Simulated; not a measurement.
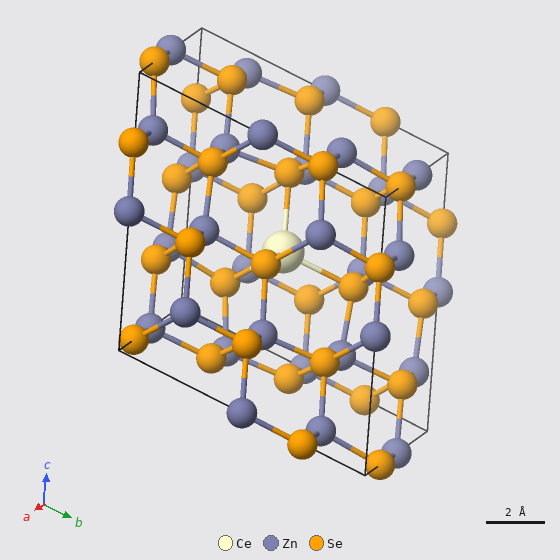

Crystal structure, ball-and-stick style, seen slightly off an axis. The box is the supercell; atoms on or close to its faces, edges and corners are drawn wherever they repeat. The host is ZnSe, in a cell of 32 sites, and the cell carries a charge of +1.

**Name the defect and give its surroundings.**

Cerium on a zinc site (a substitutional impurity). It is bonded to four Se in a tetrahedral arrangement at about 2.8 Å.

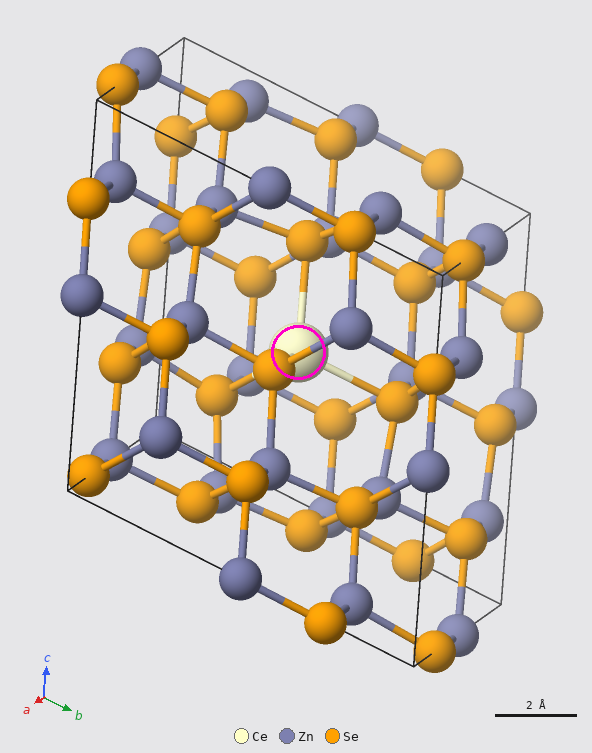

The same cell with a ring at the defect's site.

The atoms were relaxed in the host's cell with DFT PBE+U, scalar-relativistic, plane waves, PAW.

The PBE+U relaxation behind this (32 atoms in its input) took 4.8 min on 8 threads of Arm Neoverse V1, with a peak memory of 6.9 GiB. The machine was shared, and the program was a development build.
